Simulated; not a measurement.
# CoO: what the fields show

The calculation's input:

```
crystal:
  lattice:
    - [3.0589214194, 0.0, 0.0]
    - [-1.5294607097, 2.6491036574, 0.0]
    - [0.0, 0.0, 5.2098124166]
  atoms:
    - { symbol: Co, position: [0.0, 0.0, 0.0072213685], spin: -2.02 }
    - { symbol: Co, position: [0.3333333333, 0.6666666667, 0.5072045673], spin: 2.02 }
    - { symbol: O, position: [0.0, 0.0, 0.3677965657], spin: 0.14 }
    - { symbol: O, position: [0.3333333333, 0.6666666667, 0.8677784985], spin: -0.14 }
basis:
  ecutwfc: 420
kpoints:
  mp_grid: { grid: [18, 18, 8] }
hamiltonian:
  xc: pbesol
scf:
  occupations: { method: gaussian, width: 0.1 }
output:
  forces: true
  stress: true
  eigenvalues: true
  populations: true
  write_density: true
  write_potential: true
  elf: true
  volumetric_format: npy
magnetization:
  spin_polarized: true
relax:
  adjacent_minimum: "off"
  f_tol: 0.005
  max_steps: 80
  cell: { stress_tol: 0.05 }
```

Launched as:

```sh
dft run input.yaml --threads 1 --pin off --max-ram 2560MiB --backend cpu --events-out ev --progress --plain --runs-dir out
```

Below, planes, directions and counts refer to the cell of the magnetic structure (a = 3.05 Å, b = 3.05 Å, c = 5.25 Å, α = 90.00°, β = 90.00°, γ = 120.00°).

The fields are those of the run's last geometry, not of the input's.

Space group P6₃mc; a cell that goes back to a database of computed crystals (as listed there, or changed since), not necessarily the ambient phase; spin-polarised.

All numbers below come from an electronic-structure code, DFT PBEsol, scalar-relativistic, plane waves, PAW.

In a PAW calculation such maps are meaningful between the atoms, not at the nuclei.

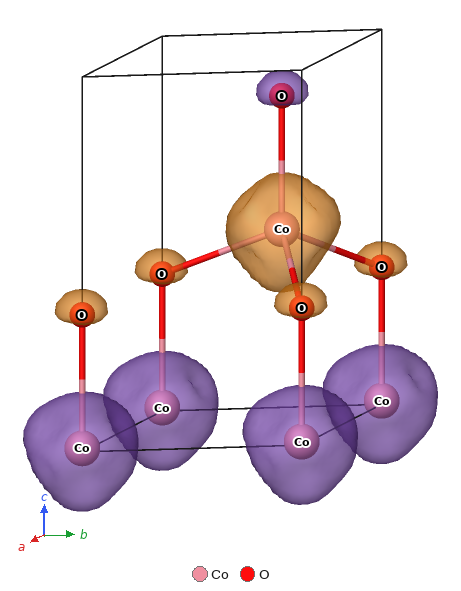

Figure 1. Isosurfaces of the spin density at +0.2 (orange) and −0.2 e/Å³ (purple), seen slightly off an axis. Sticks mark near contacts.

### Which atoms carry the moments, and with what signs?

The largest spin moments sit on Co: +1.9 μB and −1.9 μB in one cell of 4 atoms, with smaller moments on O (±0.14 μB): antiferromagnetic in this solution, which needn't be the ground state, with some nearest magnetic neighbours parallel and some opposed. The cell of the calculation (4 atoms) carries 0.0 μB of net spin moment.

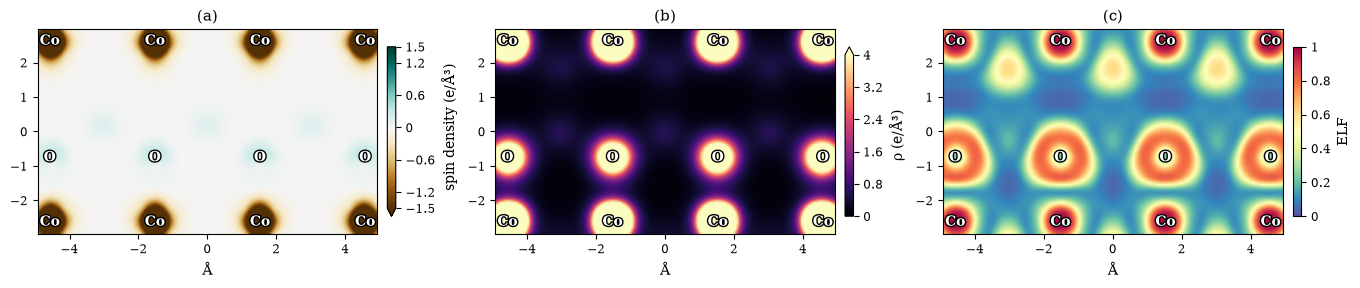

Figure 2. (a) spin density (up minus down); (b) valence charge density (pseudo); (c) electron localisation function on the (010) plane of the cell of the magnetic structure.

### Describe what can be read from this map.

The plane passes through Co and O nuclei. Atoms just off the plane (Co, 0.9 Å away and O, 0.9 Å away) can leave unmarked features too. Co–O (1.87 Å): ρ at the midpoint is about 0.86 e/Å³; the ELF peaks at about 0.85 in the valence shell of O, 0.6 Å from its nucleus, and is about 0.20 at the midpoint; no shared electron pair shows on this line. Between the atoms the lowest density in this plane is 0.06 e/Å³. The features right at Co lie inside the PAW spheres, where the map follows smoothed inner orbitals and isn't to be read closely.

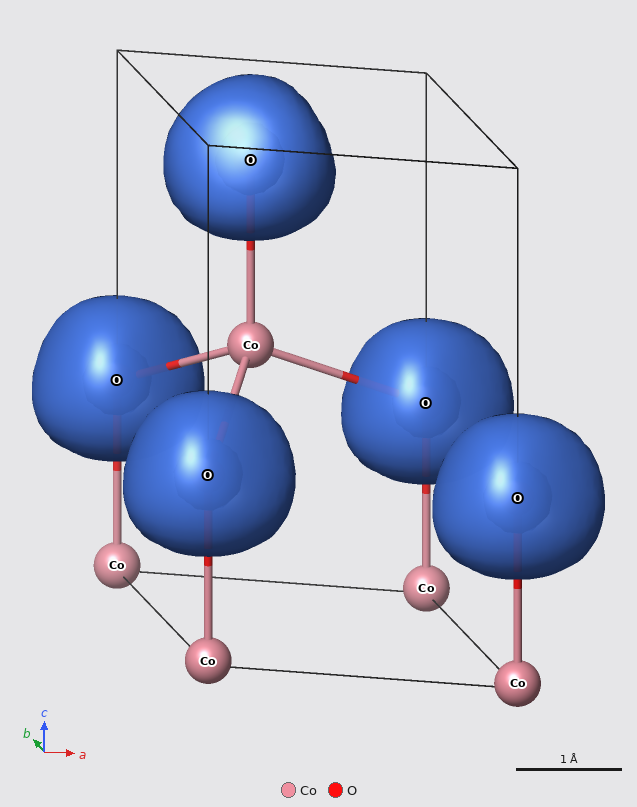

Figure 3. Isosurface of the electron localisation function at 0.65 (blue), seen slightly off an axis. Core shells and regions of very low density are left out. Sticks mark near contacts.

### What do the ELF domains correspond to?

At this value the surface marks out two regions wrapped around O (the valence shell of each), counted in one cell of 4 atoms. Any copies at cell faces, edges or corners count once.


 Co–O (1.92 Å): the ELF peaks at about 0.85 in the valence shell of O, 0.6 Å from its nucleus, and is about 0.20 at the midpoint (no shared electron pair shows on this line).

### Does the calculation make it a metal, or give it a gap?

It has no gap at the Fermi level in this calculation; for some compounds with open d or f shells that is a failure of the functional, or of the magnetic order tried, and not a property.
